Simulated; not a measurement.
**A point defect in TiO2: densities and their changes**

Supercell: a = 6.57 Å, b = 8.86 Å, c = 8.86 Å, α = 95.75°, β = 90.00°, γ = 90.00°.

Method: DFT PBE, scalar-relativistic, plane waves, PAW.

Core electrons are frozen (PAW), so the maps are meaningful between the atoms, not at the nuclei.

## 1. The defect

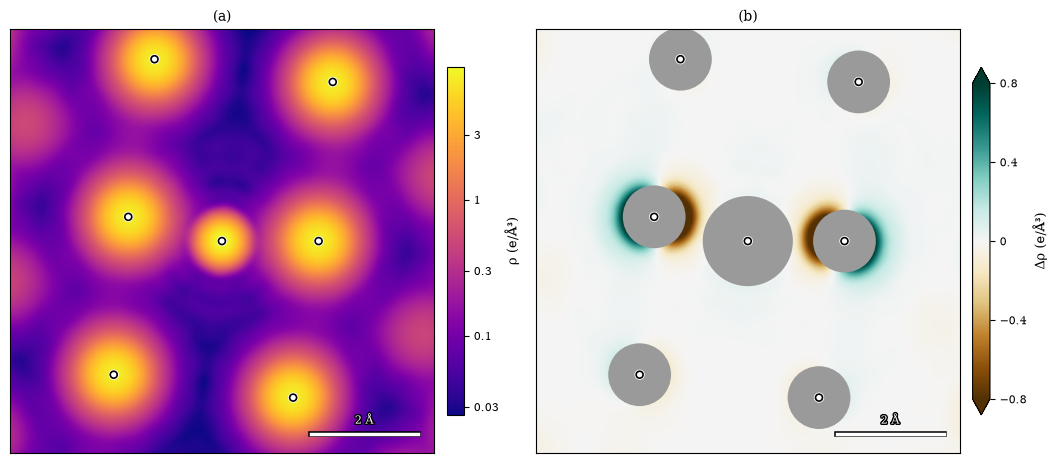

A point defect in TiO2, in a 48-site supercell (relaxed): (a) valence pseudo-density and (b) its difference from the perfect crystal, on a plane through the defect site (centre) and two of its neighbours; periodic copies of the defect may show near the edges. Circles mark nuclei; grey discs cover the cores in (b).

Host space group Imma; k mesh 2×2×2, Gaussian smearing of 0.05 eV; spin-polarised. The host cell comes from a database of computed structures, not from a measurement. Periodic copies of the defect are only 6.6 Å apart, so its states may overlap. The defect started at one place with small seeded moments; other sites and spin states weren't tried.

Question: Which defect is it: an oxygen vacancy, interstitial Li or a titanium vacancy?

Answer: Interstitial Li: the cell holds an extra atom off the host sites. Counted by group (filled d shells left out), the cell holds 1 valence electron more than the perfect one.

## 2. Spin

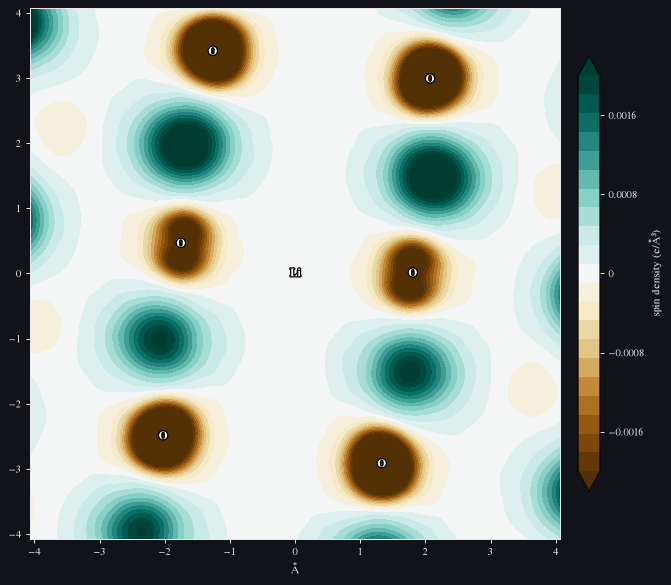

*Interstitial Li in TiO2 (48-site supercell, relaxed). Spin density (up less down): a map on a plane through the defect site (centre) and two of its neighbours; periodic copies of the defect may show near the edges.*

Question: How large is the moment, and where does it sit?

Answer: The supercell carries 0.5 μB, not a whole number, so levels are partly filled under the smearing.
- The unpaired spin is spread over 16 of the cell's 16 Ti atoms, so it isn't localised in this cell: under 10 % lies on the five atoms within 2.0 Å of the site, out of 49.
- Shares are sums over atomic cells sized by the Bader volumes.
- The cell has no gap at its Fermi level, so the moment rests on partly filled levels; PBE's spreading of carriers and the small cell can cause this, and an isolated defect may keep a whole moment.
- Semilocal functionals often fail to trap an extra electron as a polaron in such oxides.

## 3. Changing the charge

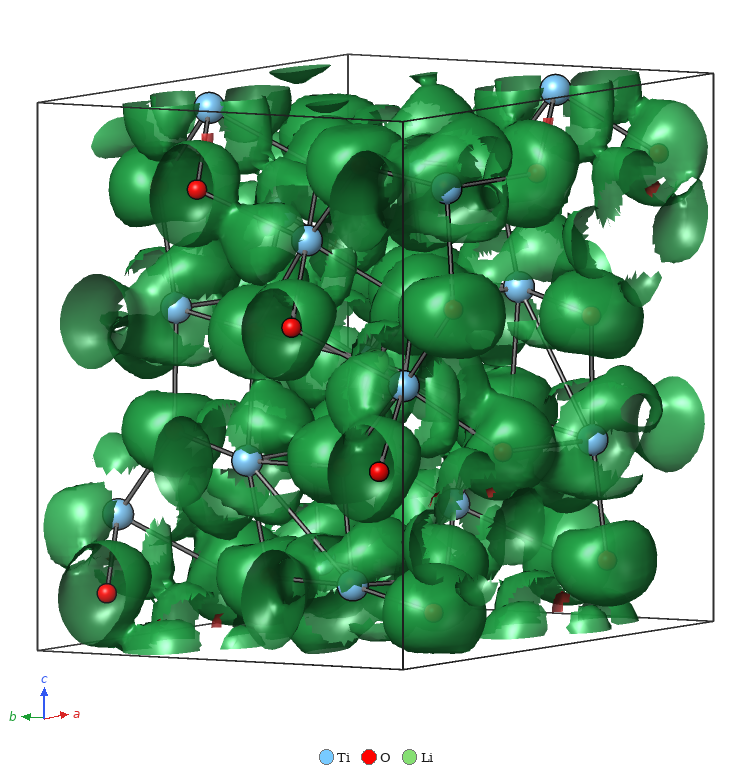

Interstitial Li in TiO2 (48-site supercell, charge +1 at the neutral defect's positions). Change of density from the neutral defect, for each electron removed, positive where density is lost: green surfaces at +0.002 and red ones at −0.002 1/Å³, in the supercell (defect at the centre) seen at an oblique angle (the regions close to the nuclei are left out). Cores are masked to 1.0 Å (Ti), 0.6 Å (O) and 0.8 Å (Li).

Host space group Imma; k mesh 2×2×2, Gaussian smearing of 0.05 eV; spin-polarised; the charge is compensated by a uniform background, with no correction for the cell's size. The host cell comes from a database of computed structures, not from a measurement. Periodic copies of the defect are only 6.6 Å apart, so its states may overlap. The defect started at one place with small seeded moments; other sites and spin states weren't tried.

Question: Where does the charge come from or go?

Answer: The map is the change of the whole density, so it holds the host's screening as well as the carrier: under 10 % of it stands above the even share that like atoms far from the site hold, and about 10 % lies on the five atoms within 2.0 Å of the site, out of 49. Shares are sums over atomic cells sized by the Bader volumes. The moment goes from 0.5 to 0.0 μB; a value that isn't whole means levels partly filled under the smearing. The neutral cell has no gap at its Fermi level: its highest electrons sit in a partly filled band, so moments needn't be whole; PBE's narrow gaps, its spreading of carriers and the small cell can add to this.

Run times: 5.2 min (neutral defect), 13 s (perfect supercell) and 3.1 min (charged defect), on 4 threads of Arm Neoverse V2 (shared host).
